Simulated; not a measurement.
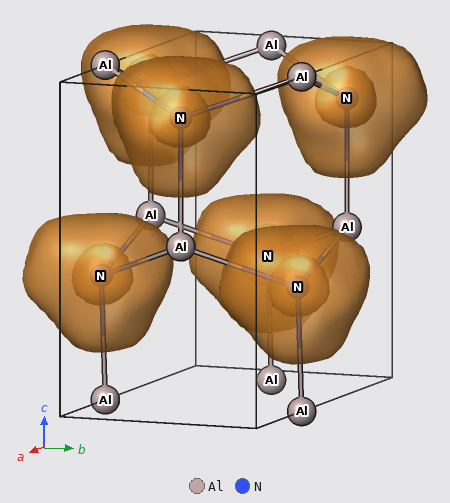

*AlN. Isosurface of the ELF at 0.7 (orange), seen slightly off an axis. Core shells and regions of very low density are left out. Sticks mark near contacts.*

Space group Cm; changed on purpose from its base cell (atom 3 (N) moved -0.160 A towards its neighbour atom 2 (Al) at 1.885 A); not relaxed (largest force 1.9 eV/Å).

Level of theory: DFT r2SCAN, scalar-relativistic, plane waves, PAW.

```
Al N
1.0
     4.66650    2.69421    0.00000
    -1.55550    2.69421    0.00000
     0.00000    0.00000    4.97800
Al N
4 4
Direct
  0.16667 0.50000 0.00000
  0.66667 0.00000 0.00000
  0.33333 0.00000 0.50000
  0.83333 0.50000 0.50000
  0.19496 0.50000 0.37524
  0.69496 0.00000 0.37524
  0.33333 0.00000 0.88500
  0.83333 0.50000 0.88500
```

> Where are the electrons localised?

At this value the surface marks out four regions on N in which the atom's valence shell and bonds are merged, counted in one cell of 8 atoms. Any copies at cell faces, edges or corners count once.

Values along some short contacts:
Al–N (1.83 Å): the ELF peaks at about 0.90 in the valence shell of N, 0.7 Å from its nucleus, and is about 0.85 at the midpoint. Al–N (1.87 Å): the ELF peaks at about 0.90 between the atoms; a polar covalent bond.

> Metal or insulator at this level of theory?

It is gapped, with a Kohn–Sham gap of 4.7 eV on the k-point mesh (the band edges may lie off the mesh, which would make the gap smaller).

Timing: the r2SCAN single point behind this (4 atoms in its input) took 12 s of wall time on 2 threads of virtual AMD Turin (Zen 5), with a peak memory of 0.61 GiB. Command: `dft run input.yaml --threads 2 --pin off --max-ram 5120MiB --backend cpu --events-out ev --progress --plain --runs-dir out`. The host was shared, so the time is rough. The program was a development build.
